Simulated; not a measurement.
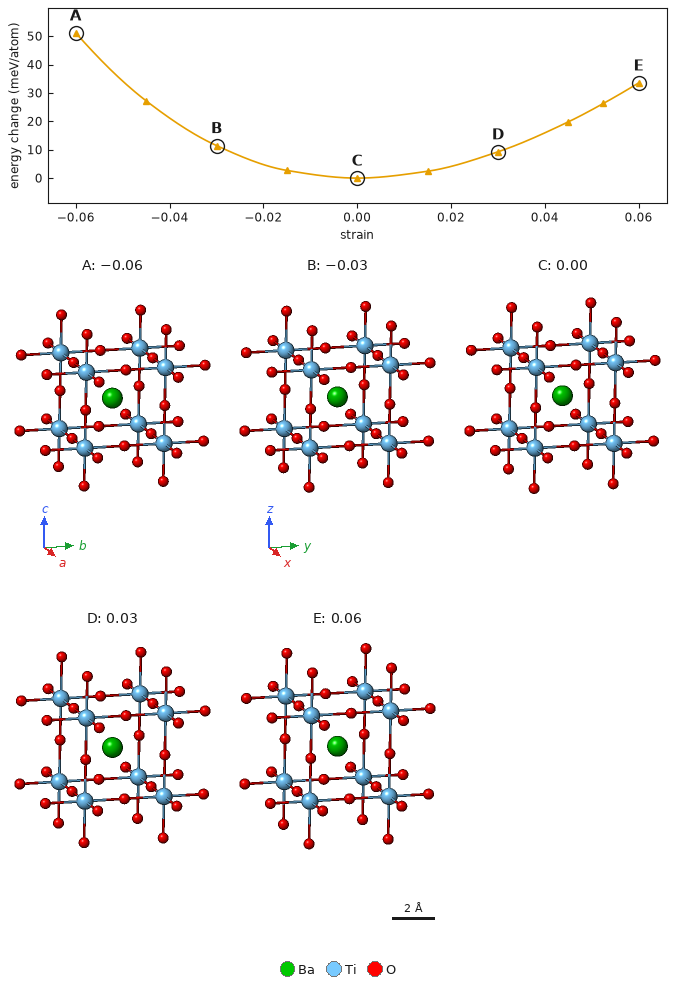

Energy scan for a crystal of BaTiO3 (Pm-3m), in which the cell is strained along z alone, with the atoms kept at their fractional coordinates. x, y and z are the Cartesian axes of the input. The lettered frames are marked on the plot. Style: ball-and-stick. Shown: the cell of the calculation, along the a axis, with a slight tilt.

All numbers below come from DFT PBE, scalar-relativistic, plane waves, PAW. Settings: plane-wave cutoff 420 eV; k-point mesh 8 × 8 × 8; occupations gaussian; smearing width 0.05 eV; no spin polarisation. Energies (free energies at the smearing named) are counted from the relaxed crystal.

> Describe the profile.

The lowest computed point lies at the strain 0.00 (0.0 meV/atom). The end points stand at 51.1 meV/atom (−0.06) and 33.5 meV/atom (0.06). The curvature at zero strain, (1/V) d²E/dε², is about 280 GPa; it is C₃₃ with clamped ions. The distortion takes the space group from Pm-3m to P4/mmm. At the strain −0.06 the cell of the drawing goes c 4.019 → 3.778 Å.

The computed points:

```tsv
strain	energy change (meV/atom)
−0.0600	51.1
−0.0450	27.2
−0.0300	11.5
−0.0150	2.7
0.0000	0.0
0.0150	2.4
0.0300	9.3
0.0450	19.8
0.0525	26.3
0.0600	33.5
```

Time and hardware: 10 of the runs behind this (PBE single point; inputs of 5 atoms) took 4.6 to 9.8 s of wall time each (median 7.1 s), on one thread of Arm Neoverse V2. Launch command: `dft run input.yaml --threads 1 --pin off --max-ram 2560MiB --backend cpu --events-out ev --progress --plain --runs-dir out`. The hosts were shared, and the program was a development build.
